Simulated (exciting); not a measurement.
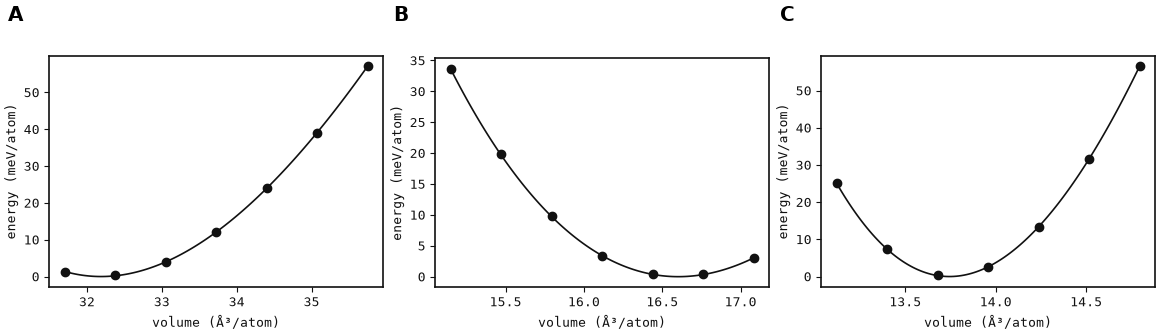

Each panel shows the energy against volume for one of these solids: Al, Im-3m (No. 229); BiTe, R-3m (No. 166); TiRh₃, Pm-3m (No. 221).

How it was computed, with exciting sodium: all-electron LAPW DFT, no spin polarisation; energies at scaled volumes of the given cell, shape and fractions fixed, counted from the fit's minimum, third-order Birch-Murnaghan fit. Level: PBEsol.

> Match the panels to the solids.

A is BiTe (energy from 0.30 meV/atom to 57.10 meV/atom, V0 32.19 Å³/atom, B0 58.3 GPa); B is Al (energy from 0.40 meV/atom to 33.60 meV/atom, V0 16.6 Å³/atom, B0 73.1 GPa); C is TiRh₃ (energy from 0.34 meV/atom to 56.50 meV/atom, V0 13.74 Å³/atom, B0 260 GPa).

For BiTe, limits of the calculation: spin-orbit coupling left out, heavy elements; the atomic fractions, and in a volume scan the shape, are frozen while scaling, which makes layered, chain and framework solids too stiff.

Run times: 21 of the runs behind this (PBEsol equation of state) took 14 s to 9.5 min of wall time each (median 2.2 min), on one thread of various Arm Neoverse and Intel Xeon processors. Launch command: `OMP_NUM_THREADS=1 exciting_smp`. The hosts were shared with other jobs, which can slow a run.
